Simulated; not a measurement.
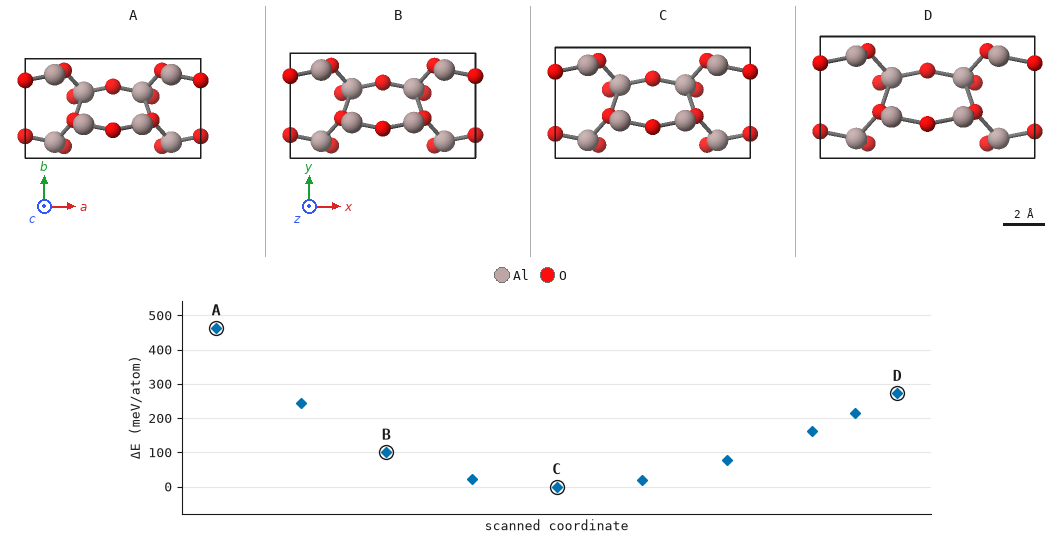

A scan of a crystal of Al2O3 (Cmc2_1) along one coordinate. x, y and z are the Cartesian axes of the input. Style: ball-and-stick. Shown: the conventional cell (2 times the calculation's cell), along the c axis. Lengths and directions refer to the drawn axes.

The calculation used DFT LDA, scalar-relativistic, plane waves, PAW. Set-up: plane-wave cutoff 420 eV; k-point mesh 6 × 6 × 6; occupations gaussian; smearing width 0.05 eV; no spin polarisation. Energies (free energies at the smearing named) are counted from the relaxed crystal.

> Which coordinate changes from frame to frame?

The cell is strained equally along x and y, with the atoms kept at their fractional coordinates. In the frames the strain is −0.10 (A), −0.05 (B), 0.00 (C), 0.10 (D). Of the computed points the lowest is at the strain 0.00, 0 meV/atom. The end points stand at 464 meV/atom (−0.10) and 272 meV/atom (0.10). The distortion keeps the space group Cmc2_1. At the strain −0.10 the cell of the drawing goes a 9.634 → 8.671 Å, b 5.468 → 4.921 Å.

Cost: 10 of the runs behind this (LDA single point; inputs of 10 atoms) took 16 to 29 s of wall time each (median 23 s), on 2 threads of Intel Xeon at 2.5 GHz (Skylake/Cascade Lake). The hosts were shared, and the program was a development build.
